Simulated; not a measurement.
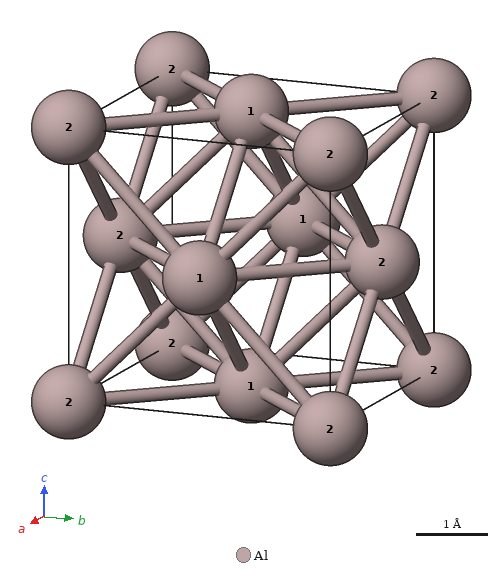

A crystal of Al (set up in Immm), before the relaxation. A ball-and-stick model of the conventional cell (2 times the calculation's cell), seen slightly off an axis. Lengths and directions refer to the drawn axes.

Case: film's bulk on the substrate's plane, third vector and atoms relaxed.

Level of theory: DFT LDA, scalar-relativistic, plane waves, PAW.

Input
```yaml
crystal:
  lattice:
    - [3.9621891203, 0.0, 0.0]
    - [0.0, 5.6033815906, 0.0]
    - [-1.9810945601, 1.4008453976, 1.4175631019]
  atoms:
    - { symbol: Al, position: [0.0, 0.5, 0.0] }
    - { symbol: Al, position: [0.0, 0.0, 0.0] }
basis:
  ecutwfc: 420
kpoints:
  mp_grid: { grid: [9, 6, 24] }
hamiltonian:
  xc: lda
scf:
  occupations: { method: gaussian, width: 0.1 }
output:
  forces: true
  stress: true
  eigenvalues: true
relax:
  adjacent_minimum: "off"
  f_tol: 0.01
  max_steps: 50
  cell: { fix: [a, b, gamma], stress_tol: 0.1 }
```

Run as
```bash
dft run input.yaml --threads 4 --pin off --max-ram 8192MiB --backend cpu --events-out ev --progress --plain --runs-dir out
```

**Predict the outcome.**

No atom moves by more than 0.005 Å relative to the cell. The drawn cell changes as follows: a unchanged at 3.962 Å, b = c 3.986 → 4.005 Å (+0.5 %), α 90.7° → 91.2°, β 90.0° → 90.2°, γ 90.0° → 89.8°; the volume changes by +0.9 %. Among the contacts that change: Al1–Al2 2.835 → 2.862 Å, Al1–Al1 2.810 → 2.821 Å. The space group, which depends on the tolerance, stays Immm (No. 71). After 2 accepted moves (3 points after the start) the energy has fallen by 1.1 meV per cell of the calculation. All forces vanish by symmetry, so only the cell relaxes. Pressure: 0.50 GPa at the start and −0.28 GPa at the end. The SCF was repeated once at an unchanged geometry on a basis and grid sized afresh for the cell, which shifted the energy by 0.2 meV per cell of the calculation at most.

Step by step:

```
step  E − E(0), meV/atom  pressure, GPa  volume, Å³/atom                      note
   0                0.00           0.50           15.736                          
   1               -0.40          -0.07           15.840                          
   2               -0.45          -0.29           15.884                          
   3               -0.53          -0.28           15.884  same geometry, new basis
```

After the run, drawn alike:

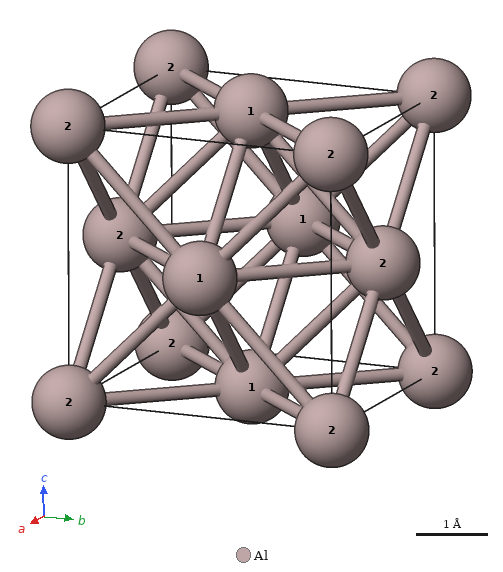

The LDA cell relaxation behind this (2 atoms in its input) took 11 s (wall time) on 4 threads of Arm Neoverse V1, with a peak memory of 0.53 GiB. The host was shared with other jobs. The program was a development build.
